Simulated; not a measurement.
## Geometry relaxation, with input and output: Sn₄O (part 2 of 2)

Sn₄O (slab, 5 atoms in the cell); DFT PBEsol, scalar-relativistic, plane waves, PAW, no spin polarisation; cutoff 420 eV, 9×9×1 k-mesh, Gaussian smearing of 0.1 eV. The structure derives from an entry of the Crystallography Open Database. The input holds or restrains some coordinates. It belongs to a series of runs on one base structure; here: O put at a top Sn site.

Geometry of the input (Å; fractional positions):
```
3.4135  0.0000  0.0000
0.3483  3.3957  0.0000
0.0000  0.0000  25.8617
Sn 0.5000  0.5000  0.3287
Sn 0.0000  0.0000  0.4171
Sn 0.5000  0.5000  0.5112
Sn 0.0000  0.0000  0.5944
O  0.0000  0.0000  0.6741
```

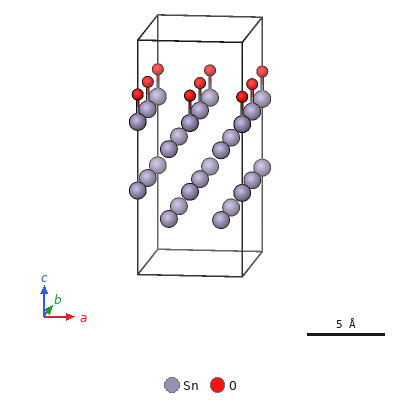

Fig. 1: The geometry at step 2 of the log (ball-and-stick view of the 2 × 2 repeat of the cell, with the vacuum cut short, seen slightly off an axis).

### The program's output, continued
```
SCF iter   1: F=—  HF=-24356.384455 eV  |F-HF|=—  |Δ(HF+E_count)|=         —  Δρ=2.93e-5  dr2=6.19e-6  ethr=9.99e-9  p=-0.321 e·Å  D=-1.94e-1 V/Å  ΔV_dip=5.01 eV  dr2_dipole=1.31e-6  V_vac-E_F(+/−)=8.98/3.97 eV  ⟨swp⟩=1.0  Hψ=2501  notcnv=0
efield: sawtooth ramp at fractional position 0.9814 (handed on by an earlier solve), width 0.0400; the density the first Hamiltonian is built on has a dipole p = -0.321 e·Å; the dipole correction subtracts the counter field D = -1.94e-1 V/Å, which shifts the + side's vacuum level by +5.01 eV against the − side's; the planar-averaged density in the ramp window peaks in size at 1.1e-6 e/Å³
preconditioner: auto → LDOS  [metal: Δε(μ)=0.050 eV  Ē_g=18.081 eV  σ=0.100 eV  W_gap=0.27  n_scr=52 (ndim 8)  ℏωp=16.9 eV  f_vac=0.554  D(μ)=2.71/eV (n_scr^D=10)  β→1.0]
SCF iter   2: F=—  HF=-24356.384559 eV  |F-HF|=—  |Δ(HF+E_count)|=   1.04e-4  Δρ=1.64e-5  dr2=8.56e-7  ethr=9.98e-9  p=-0.321 e·Å  D=-1.94e-1 V/Å  ΔV_dip=5.01 eV  dr2_dipole=2.78e-9  V_vac-E_F(+/−)=8.97/3.97 eV  ⟨swp⟩=2.0  Hψ=1684  notcnv=0
SCF iter   3: F=—  HF=-24356.384559 eV  |F-HF|=—  |Δ(HF+E_count)|=   1.13e-7  Δρ=1.03e-5  dr2=6.34e-7  ethr=1.38e-9  p=-0.321 e·Å  D=-1.94e-1 V/Å  ΔV_dip=5.01 eV  dr2_dipole=5.33e-8  V_vac-E_F(+/−)=8.97/3.97 eV  ⟨swp⟩=2.0  Hψ=1689  notcnv=0
SCF iter   4: F=-24356.384559 eV  HF=-24356.384559 eV  |F-HF|=9.71e-10  |Δ(HF+E_count)|=   8.11e-8  Δρ=1.29e-6  dr2=8.93e-9  ethr=1.61e-10  p=-0.321 e·Å  D=-1.94e-1 V/Å  ΔV_dip=5.01 eV  dr2_dipole=2.12e-9  V_vac-E_F(+/−)=8.97/3.97 eV  ⟨swp⟩=12.5  Hψ=8349  notcnv=0
SCF 3 converged in 4 iterations: F = -24356.384559 eV  dr2 = 8.93e-9
relax step   3: F+E_penalty+E_count = -24356.38455890 eV  Δ(F+E_penalty+E_count) = -4.919e-6 eV  max|allowed force component| = 5.963e-2 eV/Å  Δτ_max = 0.0000 Å  (4 SCF iters, accepted)
iter 1 solved again at ethr=1.44e-4 eV; its pass at ethr=3.10e-3 eV (dr2=8.94e-2 eV) is discarded
SCF iter   1: F=—  HF=-24356.401200 eV  |F-HF|=—  |Δ(HF+E_count)|=         —  Δρ=5.51e-3  dr2=9.15e-2  ethr=1.44e-4  p=-0.321 e·Å  D=-1.94e-1 V/Å  ΔV_dip=5.01 eV  dr2_dipole=2.34e-2  V_vac-E_F(+/−)=9.00/3.99 eV  ⟨swp⟩=1.8  Hψ=3733  notcnv=0  defer=28
efield: sawtooth ramp at fractional position 0.9814 (handed on by an earlier solve), width 0.0400; the density the first Hamiltonian is built on has a dipole p = -0.321 e·Å; the dipole correction subtracts the counter field D = -1.94e-1 V/Å, which shifts the + side's vacuum level by +5.01 eV against the − side's; the planar-averaged density in the ramp window peaks in size at 1.1e-6 e/Å³
preconditioner: auto → LDOS  [metal: Δε(μ)=0.087 eV  Ē_g=18.114 eV  σ=0.100 eV  W_gap=0.46  n_scr=52 (ndim 8)  ℏωp=16.9 eV  f_vac=0.558  D(μ)=2.35/eV (n_scr^D=8)  β→1.0]
SCF iter   2: F=—  HF=-24356.394114 eV  |F-HF|=—  |Δ(HF+E_count)|=   7.09e-3  Δρ=1.98e-3  dr2=2.63e-2  ethr=1.44e-4  p=-0.320 e·Å  D=-1.93e-1 V/Å  ΔV_dip=4.99 eV  dr2_dipole=4.47e-3  V_vac-E_F(+/−)=8.94/3.95 eV  ⟨swp⟩=2.1  Hψ=1444  notcnv=0  defer=28
SCF iter   3: F=—  HF=-24356.389242 eV  |F-HF|=—  |Δ(HF+E_count)|=   4.87e-3  Δρ=7.61e-4  dr2=2.23e-3  ethr=4.24e-5  p=-0.321 e·Å  D=-1.94e-1 V/Å  ΔV_dip=5.00 eV  dr2_dipole=7.79e-6  V_vac-E_F(+/−)=8.97/3.97 eV  ⟨swp⟩=2.2  Hψ=1598  notcnv=0  defer=28
SCF iter   4: F=—  HF=-24356.388624 eV  |F-HF|=—  |Δ(HF+E_count)|=   6.18e-4  Δρ=1.60e-4  dr2=6.75e-5  ethr=3.60e-6  p=-0.321 e·Å  D=-1.94e-1 V/Å  ΔV_dip=5.01 eV  dr2_dipole=6.25e-8  V_vac-E_F(+/−)=8.97/3.97 eV  ⟨swp⟩=3.0  Hψ=1566  notcnv=0  defer=31
SCF iter   5: F=—  HF=-24356.388530 eV  |F-HF|=—  |Δ(HF+E_count)|=   9.40e-5  Δρ=3.66e-5  dr2=7.57e-6  ethr=1.09e-7  p=-0.321 e·Å  D=-1.94e-1 V/Å  ΔV_dip=5.01 eV  dr2_dipole=1.87e-6  V_vac-E_F(+/−)=8.98/3.97 eV  ⟨swp⟩=2.6  Hψ=1336  notcnv=0  defer=35
SCF iter   6: F=—  HF=-24356.388531 eV  |F-HF|=—  |Δ(HF+E_count)|=   1.05e-6  Δρ=8.43e-6  dr2=2.07e-7  ethr=1.22e-8  p=-0.321 e·Å  D=-1.94e-1 V/Å  ΔV_dip=5.01 eV  dr2_dipole=1.80e-8  V_vac-E_F(+/−)=8.98/3.97 eV  ⟨swp⟩=2.0  Hψ=1350  notcnv=0  defer=35
SCF iter   7: F=-24356.388531 eV  HF=-24356.388531 eV  |F-HF|=6.92e-8  |Δ(HF+E_count)|=   2.44e-7  Δρ=2.06e-6  dr2=1.30e-8  ethr=1.61e-10  p=-0.321 e·Å  D=-1.94e-1 V/Å  ΔV_dip=5.01 eV  dr2_dipole=6.47e-10  V_vac-E_F(+/−)=8.98/3.97 eV  ⟨swp⟩=18.8  Hψ=8704  notcnv=0
SCF 4 converged in 7 iterations: F = -24356.388531 eV  dr2 = 1.30e-8
relax step   4: F+E_penalty+E_count = -24356.38853114 eV  Δ(F+E_penalty+E_count) = -3.972e-3 eV  max|allowed force component| = 2.541e-2 eV/Å  Δτ_max = 0.0941 Å  (7 SCF iters, accepted)
WARN: The output density's exchange-correlation potential varies sharply where the density is thin. Do not read a vacuum level from v_tot or v_xc, or from such a field of the output density. On a cell that repeats whose density bears no net charge and no dipole along the vacuum's axis use v_es (v_loc + v_h of the components); under efield.dipole_correction with no amplitude use v_es + v_field, which holds any external_charges[].barrier, or the levels of the report's work_function block, which leave it out; under a non-zero efield.amplitude the vacuum is tilted and has no level; on a cell that repeats and bears such a dipole with no correction it is tilted too, and efield.dipole_correction with no amplitude gives each side of its ramp a level where efield: is served; in a cell that repeats whose density bears a net charge (total_charge, or a fill off its count) it is curved and has none; of a slab under crystal.periodic whose density bears no net charge use v_es, which has a level on each side, short of where the two are joined; of another it falls or rises all the way out and has none; of a slab beside external_charges read slab_vacuum_level instead, which it has where they leave it neutral. The grid or the basis barely resolves most such structure, and the values can differ between equally converged runs; as a rule a tighter scf.convergence.dr2_threshold does not remove it. Where the density itself ripples (under the LDA too) a higher basis.ecutwfc lessens it. The files hold the spikes' plane waves up to the density's cutoff. Files: v_tot_of_output_density and the like, and their columns of v_z.tsv (output.write_potential); v_xc_of_output_density and the like, and their columns of v_comp_z.tsv (output.write_potential_components). Measured: with its Gaussian average of σ = 0.25 Å subtracted twice, the exchange-correlation potential is over 0.1 eV at 33 of the grid points where the equally averaged density (valence and model cores) is under 1e-3 e/Å³, and 0.313 eV at the most among them, at an averaged density of 9.7e-4 e/Å³. The input density's (outcome.potential() and, of a run that writes arrays, v_tot and v_xc) is over 0.1 eV, so measured, at 117 points of its own thin density, 0.384 eV at the most. See output.write_potential in the manual, Limitations
SCF converged after 7 iterations
Free energy (F): -24356.388531 eV
Harris-Foulkes:  -24356.388531 eV  (|F-HF|=6.92e-8)
Internal energy: -24356.376739 eV  (E = F + TS)
E sigma→0 (E₀):  -24356.382635 eV
Entropy (-TS):   -0.011792 eV (-2.358 meV/atom)
Fermi energy:    -0.108300 eV
Dipole field:    D = -0.193556 V/Å  (p = -0.320650 e·Å, saw-weighted, corrected)
Work function:   Φ+ = 8.9770 eV   Φ− = 3.9713 eV
Levels:          The Fermi level and band energies are counted from a zero that moves with the ramp; work functions are not
--- Per-component energies (eV) ---
  E_band       = -972.806501
  E_kinetic    = 915.828928
  E_local      = -52266.131342  (includes V_loc(G=0)·N_el)
  E_nonlocal   = -74.018618
  E_hartree    = 26191.036739
  E_xc         = -1588.225682
  E_vxc        = -478.288100  (∫ρ·V_xc dr)
  E_paw        = -16407.242687  (= ΣΔE_a)
  E_vpaw       = -1445.981911  (= ΣTr[D̂ρ^β])
  E_aug_tail   = 0.002282  (compensation charges beyond the density's cutoff)
  E_efield     = 0.031032  (sawtooth field / dipole correction)
  E_vefield    = -6.292805  (∫n·V_field dr)
  E_ewald      = 18871.167962
  E_core_change = 1.174647  (= ΣΔE_core)
  E_smearing   = -0.011792  (= −TS)
  E_closure    = 0.000000  (closes the sum)
  Σ components = -24356.388531   (vs F -24356.388531, Δ=0.00e0)
--- Forces (eV/Å), atoms counted from 1 ---
  atom   1  Sn    -0.00000000     0.00000000     0.26449759
  atom   2  Sn     0.00000000    -0.00000000    -0.25841948
  atom   3  Sn     0.00000000    -0.00000000    -0.01625445
  atom   4  Sn    -0.00000000     0.00000000    -0.01519221
  atom   5  O      0.00000000    -0.00000000     0.02541103
  max |Σ_I F_I| component: 4.25e-5 eV/Å
--- Band table (eV; the first three rows and the last of 25) ---
  k-point 0: bands = ["-21.8265", "-21.7531", "-21.7350", "-21.7218", "-21.6925", "-21.6899", "-21.6708", "-21.6655", "-21.6397", "-21.6147", "-21.6106", "-21.5942", "-21.5664", "-21.5454", "-21.5332", "-21.5035", "-21.2658", "-21.1260", "-20.9833", "-20.9745", "-16.1436", "-11.1152", "-9.9805", "-7.8958", "-5.6416", "-2.8055", "-0.7789", "-0.7657", "-0.6834", "1.6481", "1.8972", "2.3316", "2.9220", "3.5074", "3.6127", "4.4267", "5.0983", "5.2866"]
  k-point 1: bands = ["-21.8157", "-21.7464", "-21.7348", "-21.7123", "-21.6977", "-21.6924", "-21.6675", "-21.6564", "-21.6409", "-21.6120", "-21.6096", "-21.5938", "-21.5704", "-21.5479", "-21.5360", "-21.5078", "-21.2549", "-21.1296", "-20.9873", "-20.9767", "-16.1233", "-10.9480", "-9.8161", "-7.7461", "-5.5512", "-2.7095", "-0.9690", "-0.8833", "-0.7031", "0.5819", "1.2073", "2.1887", "2.4196", "3.3279", "3.3803", "3.9954", "4.8789", "5.3922"]
  k-point 2: bands = ["-21.7940", "-21.7372", "-21.7237", "-21.7101", "-21.7025", "-21.6883", "-21.6631", "-21.6480", "-21.6295", "-21.6113", "-21.6000", "-21.5904", "-21.5775", "-21.5556", "-21.5419", "-21.5151", "-21.2271", "-21.1382", "-21.0018", "-20.9776", "-16.0713", "-10.4466", "-9.3253", "-7.3128", "-5.3742", "-2.5327", "-2.1996", "-1.4366", "-0.9242", "-0.6706", "0.2336", "1.1490", "2.5680", "2.7749", "3.5868", "3.7262", "4.4160", "5.3389"]
  k-point 24: bands = ["-21.7896", "-21.7821", "-21.7635", "-21.7105", "-21.6766", "-21.6721", "-21.6492", "-21.6361", "-21.6289", "-21.5581", "-21.5505", "-21.5496", "-21.5294", "-21.5196", "-21.5158", "-21.4993", "-21.2040", "-21.0791", "-21.0202", "-21.0044", "-15.8346", "-5.8149", "-5.4530", "-5.1259", "-4.8097", "-4.0119", "-2.9919", "-2.6227", "-2.1266", "-1.6934", "-1.6799", "-0.8652", "-0.4676", "-0.2466", "0.6778", "1.2630", "1.6367", "1.7525"]
--- Relaxed structure (4 steps of the walk, 4 accepted, 0 SCFs on fresh bases) ---
  F+E_penalty+E_count = -24356.38853114 eV   max|allowed force component| = 2.541e-2 eV/Å
  atoms:
    - { symbol: Sn, position: [0.5, 0.5000000000000001, 0.3286709011] }
    - { symbol: Sn, position: [0.0, 0.0, 0.4171121904000001] }
    - { symbol: Sn, position: [0.5, 0.5000000000000001, 0.5078878400016719] }
    - { symbol: Sn, position: [-7.378420555370499e-35, 1.7015078881186057e-34, 0.5918670014418596] }
    - { symbol: O, position: [-6.220863109608334e-35, 5.671692960393046e-35, 0.6629236856662344] }
```

### Trajectory as extended XYZ (Å, eV, eV/Å), 4 frames, from step=1 to step=4
```
5
Lattice="3.4135 0.0000 0.0000 0.3483 3.3957 0.0000 0.0000 0.0000 25.8617" Properties=species:S:1:pos:R:3:forces:R:3 step=1 energy=-24355.87356
Sn    1.8809    1.6978    8.5000    0.0000   0.0000   0.2844
Sn    0.0000    0.0000   10.7872    0.0000   0.0000  -0.1873
Sn    1.8809    1.6978   13.2194    0.0000   0.0000  -0.1493
Sn    0.0000    0.0000   15.3723    0.0000   0.0000   3.6296
O     0.0000    0.0000   17.4323    0.0000   0.0000  -3.5767
5
Lattice="3.4135 0.0000 0.0000 0.3483 3.3957 0.0000 0.0000 0.0000 25.8617" Properties=species:S:1:pos:R:3:forces:R:3 step=2 energy=-24356.38455
Sn    1.8809    1.6978    8.5000    0.0000   0.0000   0.2649
Sn    0.0000    0.0000   10.7872    0.0000   0.0000  -0.1769
Sn    1.8809    1.6978   13.1849    0.0000   0.0000  -0.0072
Sn    0.0000    0.0000   15.3992    0.0000   0.0000  -0.0587
O     0.0000    0.0000   17.2384    0.0000   0.0000  -0.0218
5
Lattice="3.4135 0.0000 0.0000 0.3483 3.3957 0.0000 0.0000 0.0000 25.8617" Properties=species:S:1:pos:R:3:forces:R:3 step=3 energy=-24356.38456
Sn    1.8809    1.6978    8.5000    0.0000   0.0000   0.2649
Sn    0.0000    0.0000   10.7872    0.0000   0.0000  -0.1768
Sn    1.8809    1.6978   13.1849    0.0000   0.0000  -0.0072
Sn    0.0000    0.0000   15.3992    0.0000   0.0000  -0.0596
O     0.0000    0.0000   17.2384    0.0000   0.0000  -0.0212
5
Lattice="3.4135 0.0000 0.0000 0.3483 3.3957 0.0000 0.0000 0.0000 25.8617" Properties=species:S:1:pos:R:3:forces:R:3 step=4 energy=-24356.38853
Sn    1.8809    1.6978    8.5000    0.0000   0.0000   0.2645
Sn    0.0000    0.0000   10.7872    0.0000   0.0000  -0.2584
Sn    1.8809    1.6978   13.1349    0.0000   0.0000  -0.0163
Sn    0.0000    0.0000   15.3067    0.0000   0.0000  -0.0152
O     0.0000    0.0000   17.1444    0.0000   0.0000   0.0254
```

### Results in brief

| quantity | value |
| --- | --- |
| outcome | converged under the restraints of the input |
| electrons treated | 62 |
| free energy | −24356.3885 eV |
| work function, top face | 8.98 eV |
| work function, bottom face | 3.97 eV |
| Fermi energy | −0.108 eV |
| gap on the k-point mesh | none (metallic) |
| final volume | 299.77 Å³ |
| work function (upper face) | 8.98 eV |
| largest force (length of the vector) at the end, held atoms and coordinates included | 0.264 eV/Å |
| hardware | 1 thread of Intel Xeon @ 2.50GHz (Skylake/Cascade Lake), 189 GiB of memory available, shared host |
| wall time | 3.8 min |
| peak memory | 0.59 GiB |

### Remarks

Warnings of the run: the exchange-correlation potential is rough where the density is thin.
